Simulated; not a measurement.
Sb$_{2}$Os

Input

```
crystal:
  lattice:
    - [5.9669932012, 0.0, 0.0]
    - [0.0, 6.7228273284, 0.0]
    - [0.0, 0.0, 3.2422064246]
  atoms:
    - { symbol: Sb, position: [0.1818975722, 0.3588937028, 0.0] }
    - { symbol: Sb, position: [0.8181024278, 0.6411062972, 0.0] }
    - { symbol: Sb, position: [0.6818975722, 0.1411062972, 0.5] }
    - { symbol: Sb, position: [0.3181024278, 0.8588937028, 0.5] }
    - { symbol: Os, position: [0.0, 0.0, 0.0] }
    - { symbol: Os, position: [0.5, 0.5, 0.5] }
basis:
  ecutwfc: 500
kpoints:
  mp_grid: { grid: [6, 6, 12] }
hamiltonian:
  xc: r2scan
scf:
  occupations: { method: gaussian, width: 0.02 }
output:
  forces: true
  stress: true
  eigenvalues: true
  write_density: true
  write_potential: true
  elf: true
  volumetric_format: npy
relax:
  adjacent_minimum: "off"
  f_tol: 0.005
  max_steps: 80
  cell: { stress_tol: 0.05 }
```

Launched as:

```sh
dft run input.yaml --threads 1 --pin off --max-ram 2560MiB --backend cpu --events-out ev --progress --plain --runs-dir out
```

Below, planes, directions and counts refer to the conventional cell (a = 5.97 Å, b = 6.72 Å, c = 3.24 Å, α = 90.00°, β = 90.00°, γ = 90.00°).

Space group Pnnm; computed without spin polarisation.

The calculation used DFT r2SCAN, scalar-relativistic, plane waves, PAW.

Core electrons are frozen (PAW), and the valence fields are smoothed inside the atomic spheres.

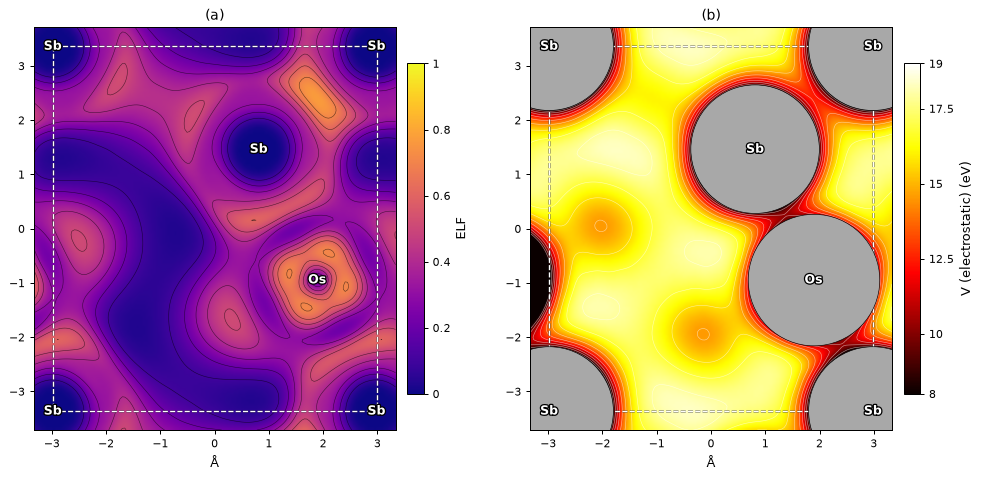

Figure 1. (a) ELF; (b) electrostatic potential energy of an electron on the (001) plane of the conventional cell. Grey discs cover the atomic cores in the potential map.

> What does the map show?

The section cuts through Sb and Os sites. Sb–Os (2.65 Å): the ELF is about 0.50 at the midpoint. Sb–Sb (2.88 Å): the ELF peaks at about 0.75 between the atoms, as expected for localised, covalent bonding. The features right at Os lie inside the PAW spheres, where the map follows smoothed inner orbitals and isn't to be read closely. Outside the cores the potential energy rises away from the atoms and is highest about 2.0 Å from the nearest atoms; its zero is arbitrary.

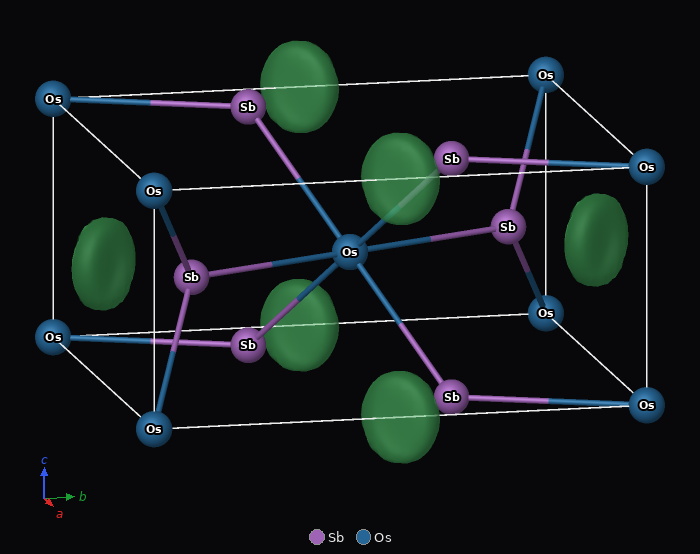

Figure 2. Isosurface of the electron localisation function at 0.65 (green), seen slightly off an axis. Only the valence region is drawn (cores and ρ < 0.01 e/Å³ removed). Sticks mark near contacts.

> Describe the localisation domains.

The surface consists of two regions between bonded Sb–Sb atoms (shared pairs), counted in one cell of 6 atoms. Any copies at cell faces, edges or corners count once.

> Does the calculation give a band gap?

It is gapped, with a Kohn–Sham gap of 0.50 eV at the computed k-points, an upper bound to the gap of this method.

Timing: a run of the r2SCAN cell relaxation behind this (6 atoms in its input) took 7.2 min (wall time) on one thread of Arm Neoverse N1, with a peak memory of 1.1 GiB. The host was shared, so the time is rough. The program was a development build.
